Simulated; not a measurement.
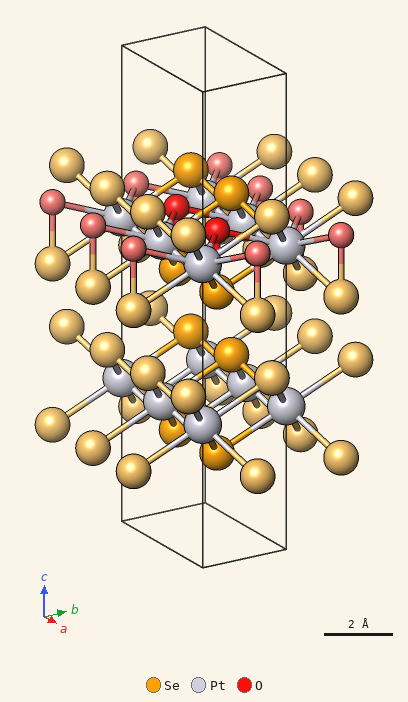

**Figure 1.** The input geometry (ball-and-stick view of the 2 × 1 repeat of the cell, with the vacuum cut short, seen slightly off an axis; neighbours outside the cell are drawn fainter). An atom can appear more than once, as a periodic image.

Pt2Se4O: geometry relaxation (part 1 of 3)

System: Pt2Se4O (slab, 7 atoms in the cell).
Method: DFT PBE+D3(BJ), scalar-relativistic, plane waves, PAW, no spin polarisation.

The structure derives from an entry of the Crystallography Open Database. The input holds or restrains some coordinates. It belongs to a series of runs on one base structure; here: O put at a hollow Se-Se-Se site.

### The program's output
```
Engine: dft, aarch64-unknown-linux-gnu
Pseudopotentials: kind: paw
Pseudopotential: Se, paw, valence charge 16, recommended cutoff 420 eV (normal), Se.paw
Pseudopotential: Pt, paw, valence charge 18, recommended cutoff 420 eV (normal), Pt.paw
Pseudopotential: O, paw, valence charge 6, recommended cutoff 420 eV (normal), O.paw
Functional definition: PBE
  parameter kappa = 0.804
  parameter beta = 0.06672455060314922
  exchange = pbe_x(kappa = kappa, mu = beta*pi^2/3)
  correlation = pbe_c(beta = beta)
Crystal: 7 atoms, lattice volume = 325.030 Å³
Basis set: ecut = 420 eV, 6365 PW (Γ), exchange–correlation on 54×54×360 points (8 copies of the dense FFT grid, shifted against one another)
Bands: 64, of which v1, the nominal top of the filled ones, is band 53 counted from 1 (52 counted from 0)
Symmetry: 6 space group operations
Space group: P3m1 (ITA 156), of the structure as read, at distance tolerance 6.9e-5 Å
k-points: 12 of 81 (time reversal used)
Non-local potential: Se, projectors of the file, l = 0: 2, l = 1: 2, l = 2: 3, l = 3: 1
Non-local potential: Pt, projectors of the file, l = 0: 3, l = 1: 2, l = 2: 2, l = 3: 1
Non-local potential: O, projectors of the file, l = 0: 2, l = 1: 2, l = 2: 1
PAW form: soft (Blöchl's): semilocal exchange-correlation on the pseudo side does not see the compensation charge
PAW one-centre angular grid: Se, 590 points (default); XC on 64 Gauss nodes
PAW one-centre angular grid: Pt, 590 points (default); XC on 64 Gauss nodes
PAW one-centre angular grid: O, 110 points (default); XC on 64 Gauss nodes
Initial density: superposition of atomic densities (neutral atoms: chi_scale 0, normalization atom), corrected by the library's trained network
Initial wavefunctions: pseudopotential atomic-orbital guess
Functional: x = pbe(κ = 0.804, μ = 0.2195149727645171), c = pbe(β = 0.06672455060314922)
SCF iter   1: F=—  HF=-47487.860118 eV  |F-HF|=—  |Δ(HF+E_count)|=         —  Δρ=4.84e-3  dr2=3.55e-1  ethr=1.77e-3  p=0.016 e·Å  D=8.82e-3 V/Å  ΔV_dip=-0.23 eV  dr2_dipole=1.10e-1  V_vac-E_F(+/−)=4.68/4.91 eV  ⟨swp⟩=8.0  Hψ=3233  notcnv=0  defer=10
efield: sawtooth ramp at fractional position 0.9437 (placed from the atoms, in the widest stretch of the axis that holds none; the zero of the levels goes with the place), width 0.0400; the density the first Hamiltonian is built on has a dipole p = 0.016 e·Å; the dipole correction subtracts the counter field D = 8.82e-3 V/Å, which shifts the + side's vacuum level by -0.23 eV against the − side's; the planar-averaged density in the ramp window peaks in size at 4.0e-6 e/Å³
preconditioner: auto → LDOS  [metal: Δε(μ)=0.050 eV  Ē_g=10.166 eV  σ=0.100 eV  W_gap=0.27  n_scr=84 (ndim 8)  ℏωp=14.6 eV  f_vac=0.605  D(μ)=5.07/eV (n_scr^D=14)  β→1.0]
SCF iter   2: F=—  HF=-47487.852351 eV  |F-HF|=—  |Δ(HF+E_count)|=   7.77e-3  Δρ=2.52e-3  dr2=3.81e-2  ethr=3.35e-4  p=0.013 e·Å  D=7.13e-3 V/Å  ΔV_dip=-0.19 eV  dr2_dipole=4.37e-3  V_vac-E_F(+/−)=4.49/4.68 eV  ⟨swp⟩=2.1  Hψ=1072  notcnv=0  defer=68
SCF iter   3: F=—  HF=-47487.848970 eV  |F-HF|=—  |Δ(HF+E_count)|=   3.38e-3  Δρ=1.47e-3  dr2=2.27e-2  ethr=3.60e-5  p=0.023 e·Å  D=1.28e-2 V/Å  ΔV_dip=-0.34 eV  dr2_dipole=4.37e-3  V_vac-E_F(+/−)=4.44/4.78 eV  ⟨swp⟩=2.0  Hψ=995  notcnv=0  defer=68
SCF iter   4: F=—  HF=-47487.847926 eV  |F-HF|=—  |Δ(HF+E_count)|=   1.04e-3  Δρ=9.92e-4  dr2=6.11e-3  ethr=2.15e-5  p=0.023 e·Å  D=1.27e-2 V/Å  ΔV_dip=-0.34 eV  dr2_dipole=6.56e-4  V_vac-E_F(+/−)=4.40/4.73 eV  ⟨swp⟩=1.8  Hψ=772  notcnv=0  defer=68
SCF iter   5: F=—  HF=-47487.847704 eV  |F-HF|=—  |Δ(HF+E_count)|=   2.21e-4  Δρ=5.92e-4  dr2=1.27e-3  ethr=5.77e-6  p=0.025 e·Å  D=1.37e-2 V/Å  ΔV_dip=-0.36 eV  dr2_dipole=1.97e-6  V_vac-E_F(+/−)=4.36/4.72 eV  ⟨swp⟩=1.8  Hψ=743  notcnv=0  defer=68
SCF iter   6: F=—  HF=-47487.847679 eV  |F-HF|=—  |Δ(HF+E_count)|=   2.49e-5  Δρ=2.62e-4  dr2=2.94e-4  ethr=1.20e-6  p=0.026 e·Å  D=1.46e-2 V/Å  ΔV_dip=-0.38 eV  dr2_dipole=4.93e-6  V_vac-E_F(+/−)=4.34/4.72 eV  ⟨swp⟩=2.0  Hψ=960  notcnv=0  defer=68
SCF iter   7: F=—  HF=-47487.847683 eV  |F-HF|=—  |Δ(HF+E_count)|=   3.95e-6  Δρ=8.48e-5  dr2=3.19e-5  ethr=2.78e-7  p=0.027 e·Å  D=1.49e-2 V/Å  ΔV_dip=-0.39 eV  dr2_dipole=3.43e-6  V_vac-E_F(+/−)=4.33/4.73 eV  ⟨swp⟩=2.0  Hψ=984  notcnv=0  defer=68
SCF iter   8: F=-47487.847683 eV  HF=-47487.847685 eV  |F-HF|=2.14e-6  |Δ(HF+E_count)|=   1.58e-6  Δρ=2.47e-5  dr2=3.96e-6  ethr=2.12e-8  p=0.027 e·Å  D=1.49e-2 V/Å  ΔV_dip=-0.39 eV  dr2_dipole=2.24e-7  V_vac-E_F(+/−)=4.33/4.72 eV  ⟨swp⟩=22.2  Hψ=8047  notcnv=0
SCF 1 converged in 8 iterations: F = -47487.847683 eV  dr2 = 3.96e-6
  greatest PAW one-centre occupation: 1.000 electrons in one spin orbital (limit 2), on the Pt atom at site 1 (counted from 0), in its partial waves of l = 0
relax step   1: F+E_penalty+E_count = -47487.84768281 eV  Δ(F+E_penalty+E_count) = +0.000e0 eV  max|allowed force component| = 3.632e0 eV/Å  Δτ_max = 0.0000 Å  (8 SCF iters, dr2 threshold 2.25e-5 eV, accepted)
Initial density: handed on by an earlier stage of this run
Initial wavefunctions: those handed on with the density
iter 1 solved again at ethr=2.32e-4 eV; its pass at ethr=3.10e-3 eV (dr2=2.46e-1 eV) is discarded
SCF iter   1: F=—  HF=-47488.375296 eV  |F-HF|=—  |Δ(HF+E_count)|=         —  Δρ=8.28e-3  dr2=2.46e-1  ethr=2.32e-4  p=0.027 e·Å  D=1.48e-2 V/Å  ΔV_dip=-0.39 eV  dr2_dipole=4.48e-2  V_vac-E_F(+/−)=4.37/4.76 eV  ⟨swp⟩=1.6  Hψ=2804  notcnv=0  defer=53
efield: sawtooth ramp at fractional position 0.9437 (handed on by an earlier solve), width 0.0400; the density the first Hamiltonian is built on has a dipole p = 0.027 e·Å; the dipole correction subtracts the counter field D = 1.48e-2 V/Å, which shifts the + side's vacuum level by -0.39 eV against the − side's; the planar-averaged density in the ramp window peaks in size at 1.3e-5 e/Å³
preconditioner: auto → LDOS  [metal: Δε(μ)=0.046 eV  Ē_g=9.977 eV  σ=0.100 eV  W_gap=0.25  n_scr=84 (ndim 8)  ℏωp=14.6 eV  f_vac=0.599  D(μ)=4.00/eV (n_scr^D=12)  β→1.0]
SCF iter   2: F=—  HF=-47488.340775 eV  |F-HF|=—  |Δ(HF+E_count)|=   3.45e-2  Δρ=3.79e-3  dr2=2.79e-2  ethr=2.32e-4  p=0.018 e·Å  D=9.95e-3 V/Å  ΔV_dip=-0.26 eV  dr2_dipole=1.13e-3  V_vac-E_F(+/−)=4.38/4.64 eV  ⟨swp⟩=2.1  Hψ=1079  notcnv=0  defer=53
SCF iter   3: F=—  HF=-47488.331991 eV  |F-HF|=—  |Δ(HF+E_count)|=   8.78e-3  Δρ=6.89e-4  dr2=7.37e-3  ethr=2.63e-5  p=0.022 e·Å  D=1.25e-2 V/Å  ΔV_dip=-0.33 eV  dr2_dipole=2.55e-5  V_vac-E_F(+/−)=4.36/4.69 eV  ⟨swp⟩=2.5  Hψ=1296  notcnv=0  defer=53
SCF iter   4: F=—  HF=-47488.331595 eV  |F-HF|=—  |Δ(HF+E_count)|=   3.96e-4  Δρ=4.36e-4  dr2=4.37e-3  ethr=6.95e-6  p=0.020 e·Å  D=1.10e-2 V/Å  ΔV_dip=-0.29 eV  dr2_dipole=3.17e-4  V_vac-E_F(+/−)=4.35/4.64 eV  ⟨swp⟩=2.0  Hψ=1001  notcnv=0  defer=56
SCF iter   5: F=—  HF=-47488.331242 eV  |F-HF|=—  |Δ(HF+E_count)|=   3.53e-4  Δρ=1.75e-4  dr2=5.72e-4  ethr=4.13e-6  p=0.022 e·Å  D=1.20e-2 V/Å  ΔV_dip=-0.32 eV  dr2_dipole=2.42e-6  V_vac-E_F(+/−)=4.34/4.66 eV  ⟨swp⟩=1.6  Hψ=776  notcnv=0  defer=57
SCF iter   6: F=-47488.331142 eV  HF=-47488.331193 eV  |F-HF|=5.09e-5  |Δ(HF+E_count)|=   4.89e-5  Δρ=6.47e-5  dr2=5.55e-5  ethr=9.43e-8  p=0.022 e·Å  D=1.24e-2 V/Å  ΔV_dip=-0.33 eV  dr2_dipole=7.65e-6  V_vac-E_F(+/−)=4.33/4.66 eV  ⟨swp⟩=20.5  Hψ=8116  notcnv=0
SCF 2 converged in 6 iterations: F = -47488.331142 eV  dr2 = 5.55e-5
[... from here on the iterations of each SCF are left out, up to the last one ...]
relax step   2: F+E_penalty+E_count = -47488.33114230 eV  Δ(F+E_penalty+E_count) = -4.835e-1 eV  max|allowed force component| = 3.075e0 eV/Å  Δτ_max = 0.1946 Å  (6 SCF iters, dr2 threshold 1.00e-4 eV, accepted)
efield: sawtooth ramp at fractional position 0.9437 (handed on by an earlier solve), width 0.0400; the density the first Hamiltonian is built on has a dipole p = 0.022 e·Å; the dipole correction subtracts the counter field D = 1.24e-2 V/Å, which shifts the + side's vacuum level by -0.33 eV against the − side's; the planar-averaged density in the ramp window peaks in size at 1.3e-5 e/Å³
preconditioner: auto → LDOS  [metal: Δε(μ)=0.043 eV  Ē_g=9.863 eV  σ=0.100 eV  W_gap=0.24  n_scr=84 (ndim 8)  ℏωp=14.6 eV  f_vac=0.599  D(μ)=2.14/eV (n_scr^D=8)  β→1.0]
SCF 3 converged in 7 iterations: F = -47488.944659 eV  dr2 = 2.37e-5
relax step   3: F+E_penalty+E_count = -47488.94465943 eV  Δ(F+E_penalty+E_count) = -6.135e-1 eV  max|allowed force component| = 2.410e0 eV/Å  Δτ_max = 0.1947 Å  (7 SCF iters, dr2 threshold 1.00e-4 eV, accepted)
efield: sawtooth ramp at fractional position 0.9437 (handed on by an earlier solve), width 0.0400; the density the first Hamiltonian is built on has a dipole p = 0.027 e·Å; the dipole correction subtracts the counter field D = 1.48e-2 V/Å, which shifts the + side's vacuum level by -0.39 eV against the − side's; the planar-averaged density in the ramp window peaks in size at 6.5e-6 e/Å³
preconditioner: auto → LDOS  [metal: Δε(μ)=0.058 eV  Ē_g=9.802 eV  σ=0.100 eV  W_gap=0.31  n_scr=84 (ndim 8)  ℏωp=14.6 eV  f_vac=0.601  D(μ)=2.88/eV (n_scr^D=10)  β→1.0]
SCF 4 converged in 6 iterations: F = -47489.448911 eV  dr2 = 7.84e-5
relax step   4: F+E_penalty+E_count = -47489.44891125 eV  Δ(F+E_penalty+E_count) = -5.043e-1 eV  max|allowed force component| = 1.176e0 eV/Å  Δτ_max = 0.1951 Å  (6 SCF iters, dr2 threshold 1.00e-4 eV, accepted)
efield: sawtooth ramp at fractional position 0.9437 (handed on by an earlier solve), width 0.0400; the density the first Hamiltonian is built on has a dipole p = -0.001 e·Å; the dipole correction subtracts the counter field D = -5.34e-4 V/Å, which shifts the + side's vacuum level by +0.01 eV against the − side's; the planar-averaged density in the ramp window peaks in size at 4.5e-6 e/Å³
preconditioner: auto → LDOS  [metal: Δε(μ)=0.031 eV  Ē_g=9.733 eV  σ=0.100 eV  W_gap=0.18  n_scr=84 (ndim 8)  ℏωp=14.6 eV  f_vac=0.602  D(μ)=4.79/eV (n_scr^D=12)  β→1.0]
SCF 5 converged in 7 iterations: F = -47489.725975 eV  dr2 = 3.96e-5
  Residual-converged pass: ⟨swp⟩=1.1  Hψ=817  notcnv=0  max |occ|·‖R‖ = 7.0e-9 eV (tolerance 1.0e-8 eV)  dr2=3.96e-5  dr2_onsite=8.08e-7  max |Δocc| = 2.3e-11
relax step   5: F+E_penalty+E_count = -47489.72597549 eV  Δ(F+E_penalty+E_count) = -2.771e-1 eV  max|allowed force component| = 9.539e-1 eV/Å  Δτ_max = 0.1910 Å  (7 SCF iters, dr2 threshold 1.00e-4 eV, accepted)
efield: sawtooth ramp at fractional position 0.9437 (handed on by an earlier solve), width 0.0400; the density the first Hamiltonian is built on has a dipole p = -0.018 e·Å; the dipole correction subtracts the counter field D = -9.75e-3 V/Å, which shifts the + side's vacuum level by +0.26 eV against the − side's; the planar-averaged density in the ramp window peaks in size at 2.3e-6 e/Å³
preconditioner: auto → LDOS  [metal: Δε(μ)=0.020 eV  Ē_g=9.703 eV  σ=0.100 eV  W_gap=0.11  n_scr=84 (ndim 8)  ℏωp=14.6 eV  f_vac=0.601  D(μ)=4.92/eV (n_scr^D=12)  β→1.0]
SCF 6 converged in 7 iterations: F = -47490.002879 eV  dr2 = 5.18e-5
relax step   6: F+E_penalty+E_count = -47490.00287926 eV  Δ(F+E_penalty+E_count) = -2.769e-1 eV  max|allowed force component| = 1.187e0 eV/Å  Δτ_max = 0.1997 Å  (7 SCF iters, dr2 threshold 1.00e-4 eV, accepted)
efield: sawtooth ramp at fractional position 0.9437 (handed on by an earlier solve), width 0.0400; the density the first Hamiltonian is built on has a dipole p = -0.030 e·Å; the dipole correction subtracts the counter field D = -1.66e-2 V/Å, which shifts the + side's vacuum level by +0.44 eV against the − side's; the planar-averaged density in the ramp window peaks in size at 7.1e-6 e/Å³
preconditioner: auto → LDOS  [metal: Δε(μ)=0.065 eV  Ē_g=9.708 eV  σ=0.100 eV  W_gap=0.35  n_scr=84 (ndim 8)  ℏωp=14.6 eV  f_vac=0.601  D(μ)=5.29/eV (n_scr^D=14)  β→1.0]
SCF 7 converged in 6 iterations: F = -47490.235879 eV  dr2 = 2.65e-5
relax step   7: F+E_penalty+E_count = -47490.23587936 eV  Δ(F+E_penalty+E_count) = -2.330e-1 eV  max|allowed force component| = 6.664e-1 eV/Å  Δτ_max = 0.1950 Å  (6 SCF iters, dr2 threshold 1.00e-4 eV, accepted)
efield: sawtooth ramp at fractional position 0.9437 (handed on by an earlier solve), width 0.0400; the density the first Hamiltonian is built on has a dipole p = -0.073 e·Å; the dipole correction subtracts the counter field D = -4.04e-2 V/Å, which shifts the + side's vacuum level by +1.07 eV against the − side's; the planar-averaged density in the ramp window peaks in size at 9.7e-6 e/Å³
preconditioner: auto → LDOS  [insulator: Δε(μ)=0.115 eV  Ē_g=9.779 eV  σ=0.100 eV  W_gap=0.58  n_scr=84 (ndim 8)  ℏωp=14.6 eV  f_vac=0.598  D(μ)=3.95/eV (n_scr^D=12)  ε∞_Penn≈3.2  β→1.0]
SCF 8 converged in 6 iterations: F = -47490.280180 eV  dr2 = 9.26e-6
  Residual-converged pass: ⟨swp⟩=1.0  Hψ=816  notcnv=0  max |occ|·‖R‖ = 7.0e-9 eV (tolerance 1.0e-8 eV)  dr2=9.26e-6  dr2_onsite=3.54e-7  max |Δocc| = 1.3e-11
relax step   8: F+E_penalty+E_count = -47490.28018018 eV  Δ(F+E_penalty+E_count) = -4.430e-2 eV  max|allowed force component| = 4.262e-1 eV/Å  Δτ_max = 0.1913 Å  (6 SCF iters, dr2 threshold 1.00e-4 eV, accepted)
efield: sawtooth ramp at fractional position 0.9437 (handed on by an earlier solve), width 0.0400; the density the first Hamiltonian is built on has a dipole p = -0.120 e·Å; the dipole correction subtracts the counter field D = -6.68e-2 V/Å, which shifts the + side's vacuum level by +1.76 eV against the − side's; the planar-averaged density in the ramp window peaks in size at 7.0e-6 e/Å³
preconditioner: auto → LDOS  [insulator: Δε(μ)=0.148 eV  Ē_g=9.797 eV  σ=0.100 eV  W_gap=0.70  n_scr=84 (ndim 8)  ℏωp=14.6 eV  f_vac=0.596  D(μ)=3.20/eV (n_scr^D=10)  ε∞_Penn≈3.2  β→1.0]
SCF 9 converged in 5 iterations: F = -47490.299636 eV  dr2 = 1.38e-5
```

The PBE+D3(BJ) relaxation behind this (7 atoms in its input) needed 3.2 min on 2 threads of Arm Neoverse V1, with a peak memory of 0.69 GiB. Command: `dft run input.yaml --threads 2 --pin off --max-ram 5120MiB --backend cpu --events-out ev --progress --plain --runs-dir out`. The host was shared, so the time is rough. The program was a development build.
